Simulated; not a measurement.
# What a change does: single-point calculation on AlRu

System: AlRu (2 atoms in the cell).
Method of the first run: Kohn-Sham DFT of a periodic cell, PBE, built-in PAW, no spin polarisation.

The structure derives from an entry of the Crystallography Open Database. Text and figures count atoms from 1; the logs count them from 0 in places.

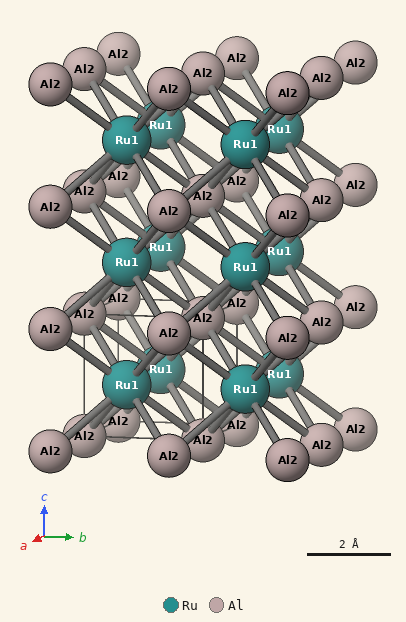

Figure 1. The structure (ball-and-stick view of the cell of the calculation, repeated 2 × 2 × 3, seen slightly off an axis; atoms are numbered from 1 in the order of the input). Near neighbours in the crystal (not all of them lie inside the picture): Ru has 8 Al at 2.59 Å; Al has 8 Ru at 2.59 Å.

## Input file, the first run
```yaml
crystal:
  lattice:
    - [2.9916, 0.0, 0.0]
    - [0.0, 2.9916, 0.0]
    - [0.0, 0.0, 2.9916]
  atoms:
    - { symbol: Ru, position: [0.5, 0.5, 0.5] }
    - { symbol: Al, position: [0.0, 0.0, 0.0] }
hamiltonian:
  xc: pbe
  pseudopotentials: { kind: paw }
kpoints:
  mp_grid: { grid: [9, 9, 9] }
scf:
  occupations: { method: fermi_dirac, width: 0.05 }
output:
  forces: true
  stress: true
  eigenvalues: true
```

Launched with:
```bash
dft run input.yaml --threads 2 --pin off --max-ram 5120MiB --backend cpu --events-out ev --progress --plain --runs-dir out
```

Hardware: 2 threads of Arm Neoverse V1, 24 GiB of memory available, shared host.

## Output, shortened to warnings, some set-up lines, iterations and results (the first run)
```
Basis set: ecut = 420 eV, 485 PW (Γ), exchange–correlation on 40×40×40 points (8 copies of the dense FFT grid, shifted against one another)
Symmetry: 48 space group operations
k-points: 35 of 729
Initial density: superposition of atomic densities (neutral atoms: chi_scale 0, normalization atom), corrected by the library's trained network
[...]
SCF iter   1: F=—  HF=-6417.471154 eV  |F-HF|=—  |Δ(HF+E_count)|=         —  Δρ=7.33e-3  dr2=9.43e-3  ethr=1.77e-3  ⟨swp⟩=5.2  Hψ=2653  notcnv=0
SCF iter   2: F=—  HF=-6417.469869 eV  |F-HF|=—  |Δ(HF+E_count)|=   1.29e-3  Δρ=4.17e-3  dr2=3.67e-3  ethr=4.97e-5  ⟨swp⟩=1.9  Hψ=827  notcnv=0
SCF iter   3: F=—  HF=-6417.469144 eV  |F-HF|=—  |Δ(HF+E_count)|=   7.25e-4  Δρ=3.84e-4  dr2=2.75e-5  ethr=1.93e-5  ⟨swp⟩=2.0  Hψ=639  notcnv=0
SCF iter   4: F=—  HF=-6417.469041 eV  |F-HF|=—  |Δ(HF+E_count)|=   1.03e-4  Δρ=1.12e-4  dr2=2.88e-6  ethr=1.45e-7  ⟨swp⟩=2.1  Hψ=663  notcnv=0
SCF iter   5: F=-6417.469040 eV  HF=-6417.469040 eV  |F-HF|=1.70e-8  |Δ(HF+E_count)|=   4.80e-7  Δρ=1.36e-5  dr2=2.65e-8  ethr=1.52e-8  ⟨swp⟩=2.7  Hψ=787  notcnv=0
SCF iter   6: F=-6417.469040 eV  HF=-6417.469040 eV  |F-HF|=1.27e-10  |Δ(HF+E_count)|=   3.52e-9  Δρ=1.93e-6  dr2=3.14e-10  ethr=1.39e-10  ⟨swp⟩=2.1  Hψ=1534  notcnv=0
SCF 1 converged in 6 iterations: F = -6417.469040 eV  dr2 = 3.14e-10
SCF converged after 6 iterations
Free energy (F): -6417.469040 eV
Harris-Foulkes:  -6417.469040 eV  (|F-HF|=1.27e-10)
Internal energy: -6417.453643 eV  (E = F + TS)
E sigma→0 (E₀):  -6417.461342 eV
Entropy (-TS):   -0.015397 eV (-7.698 meV/atom)
Fermi energy:    16.033542 eV
--- Per-component energies (eV) ---
  E_band       = -120.141274
  E_kinetic    = 543.113759
  E_local      = -1797.499877  (includes V_loc(G=0)·N_el)
  E_nonlocal   = 354.542286
  E_hartree    = 638.624711
  E_xc         = -232.232984
  E_vxc        = -270.737409  (∫ρ·V_xc dr)
  E_paw        = -3929.177590  (= ΣΔE_a)
  E_vpaw       = -226.808717  (= ΣTr[D̂ρ^β])
  E_aug_tail   = -0.000173  (compensation charges beyond the density's cutoff)
  E_ewald      = -1994.823776
  E_smearing   = -0.015397  (= −TS)
  E_closure    = 0.000000  (closes the sum)
  Σ components = -6417.469040   (vs F -6417.469040, Δ=0.00e0)
--- Forces (eV/Å), atoms counted from 1 ---
  atom   1  Ru     0.00000000    -0.00000000     0.00000000
  atom   2  Al    -0.00000000     0.00000000    -0.00000000
  max |Σ_I F_I| component: 1.80e-29 eV/Å
--- Stress (GPa, compression-positive) ---
        2.541600       0.000000       0.000000
        0.000000       2.541600       0.000000
        0.000000       0.000000       2.541600
  P = ⅓ Tr σ = 2.5416 GPa (25.416 kbar)
```

For the second run the input was changed thus:
```diff
-    - [2.9916, 0.0, 0.0]
-    - [0.0, 2.9916, 0.0]
-    - [0.0, 0.0, 2.9916]
+    - [2.9305298028, 0.0, 0.0]
+    - [0.0, 2.9305298028, 0.0]
+    - [0.0, 0.0, 2.9305298028]
```

How does the second run compare with the first run?

With the same functional and potentials, the second run lies 48.8 meV per atom higher. The pressure goes from 2.54 to 17.76 GPa. The volume per atom goes from 13.39 to 12.58 Å³. The cell is scaled evenly with the atoms at fixed fractional positions, so −ΔP/Δ ln V estimates the bulk modulus midway between the two volumes: about 250 GPa. The number of SCF iterations is the same. The plane waves at Γ go from 485 to 461.

## Output, shortened to warnings, some set-up lines, iterations and results (the second run)
```
Basis set: ecut = 420 eV, 461 PW (Γ), exchange–correlation on 40×40×40 points (8 copies of the dense FFT grid, shifted against one another)
Symmetry: 48 space group operations
k-points: 35 of 729
Initial density: superposition of atomic densities (neutral atoms: chi_scale 0, normalization atom), corrected by the library's trained network
[...]
SCF iter   1: F=—  HF=-6417.373885 eV  |F-HF|=—  |Δ(HF+E_count)|=         —  Δρ=7.83e-3  dr2=9.46e-3  ethr=1.77e-3  ⟨swp⟩=5.1  Hψ=2627  notcnv=0
SCF iter   2: F=—  HF=-6417.372174 eV  |F-HF|=—  |Δ(HF+E_count)|=   1.71e-3  Δρ=4.44e-3  dr2=3.68e-3  ethr=4.98e-5  ⟨swp⟩=1.9  Hψ=819  notcnv=0  defer=1
SCF iter   3: F=—  HF=-6417.371349 eV  |F-HF|=—  |Δ(HF+E_count)|=   8.25e-4  Δρ=4.15e-4  dr2=3.16e-5  ethr=1.94e-5  ⟨swp⟩=2.0  Hψ=612  notcnv=0  defer=1
SCF iter   4: F=—  HF=-6417.371362 eV  |F-HF|=—  |Δ(HF+E_count)|=   1.33e-5  Δρ=1.31e-4  dr2=3.70e-6  ethr=1.66e-7  ⟨swp⟩=2.2  Hψ=670  notcnv=0  defer=1
SCF iter   5: F=-6417.371362 eV  HF=-6417.371362 eV  |F-HF|=4.03e-8  |Δ(HF+E_count)|=   7.55e-7  Δρ=1.85e-5  dr2=5.58e-8  ethr=1.95e-8  ⟨swp⟩=2.2  Hψ=767  notcnv=0  defer=1
SCF iter   6: F=-6417.371362 eV  HF=-6417.371362 eV  |F-HF|=3.57e-10  |Δ(HF+E_count)|=   9.01e-9  Δρ=2.60e-6  dr2=6.10e-10  ethr=2.94e-10  ⟨swp⟩=2.7  Hψ=1648  notcnv=0
SCF 1 converged in 6 iterations: F = -6417.371362 eV  dr2 = 6.10e-10
SCF converged after 6 iterations
Free energy (F): -6417.371362 eV
Harris-Foulkes:  -6417.371362 eV  (|F-HF|=3.57e-10)
Internal energy: -6417.357156 eV  (E = F + TS)
E sigma→0 (E₀):  -6417.364259 eV
Entropy (-TS):   -0.014206 eV (-7.103 meV/atom)
Fermi energy:    17.270080 eV
--- Per-component energies (eV) ---
  E_band       = -98.846052
  E_kinetic    = 546.688624
  E_local      = -1738.308625  (includes V_loc(G=0)·N_el)
  E_nonlocal   = 355.067119
  E_hartree    = 618.731878
  E_xc         = -233.612380
  E_vxc        = -272.567318  (∫ρ·V_xc dr)
  E_paw        = -3929.529063  (= ΣΔE_a)
  E_vpaw       = -227.188485  (= ΣTr[D̂ρ^β])
  E_aug_tail   = -0.000198  (compensation charges beyond the density's cutoff)
  E_ewald      = -2036.394512
  E_smearing   = -0.014206  (= −TS)
  E_closure    = -0.000000  (closes the sum)
  Σ components = -6417.371362   (vs F -6417.371362, Δ=0.00e0)
--- Forces (eV/Å), atoms counted from 1 ---
  atom   1  Ru     0.00000000     0.00000000     0.00000000
  atom   2  Al    -0.00000000     0.00000000     0.00000000
  max |Σ_I F_I| component: 7.75e-29 eV/Å
--- Stress (GPa, compression-positive) ---
       17.759462       0.000000      -0.000000
       -0.000000      17.759462       0.000000
        0.000000       0.000000      17.759462
  P = ⅓ Tr σ = 17.7595 GPa (177.595 kbar)
```

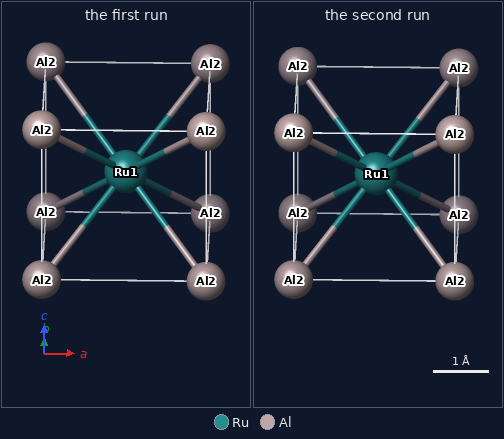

Figure 2. The two input geometries at one scale (ball-and-stick view of the cell of the calculation, seen at an oblique angle). No atom moves by more than 0.005 Å relative to the cell. The volume changes by −6.0 %, with a = b = c 2.992 → 2.931 Å (−2.0 %). Among the contacts that change: Ru1–Al2 2.591 → 2.538 Å.

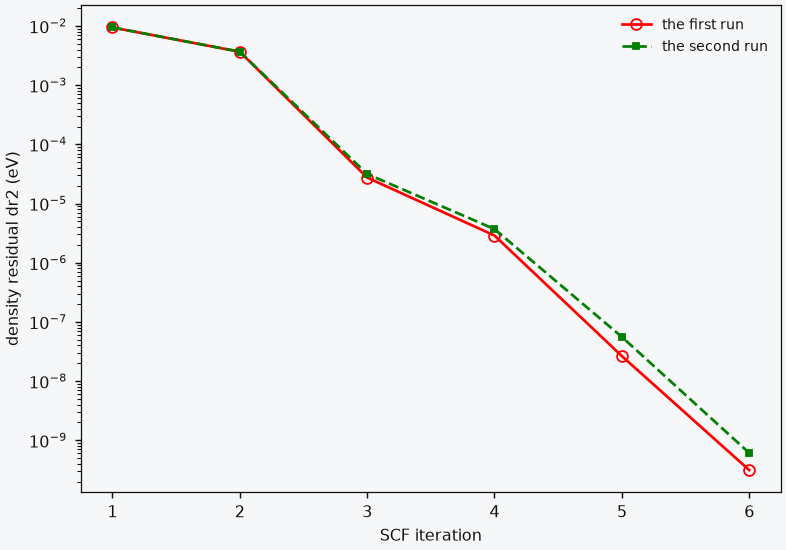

Figure 3. Convergence of the two runs: density residual dr2 against the SCF iteration. The first run takes 6 iterations in all, and the second run takes 6.

## The two runs side by side

| quantity | the first run | the second run |
| --- | --- | --- |
| outcome | converged | converged |
| free energy per atom (eV) | −3208.7345 | −3208.6857 |
| energy per atom, smearing taken to zero (eV) | −3208.7307 | −3208.6821 |
| gap on the mesh (eV) | 0.00 | 0.00 |
| pressure (GPa) | 2.54 | 17.76 |
| volume per atom (Å³) | 13.39 | 12.58 |
| largest force (eV/Å) | 0.000 | 0.000 |
| SCF iterations | 6 | 6 |
| irreducible k-points | 35 | 35 |
| plane waves at Γ | 485 | 461 |
| wall time (shared host) | 0.61 s | 0.59 s |

For the second run: The cell is under a pressure of 17.8 GPa at this level, so it is not at its volume of zero pressure.
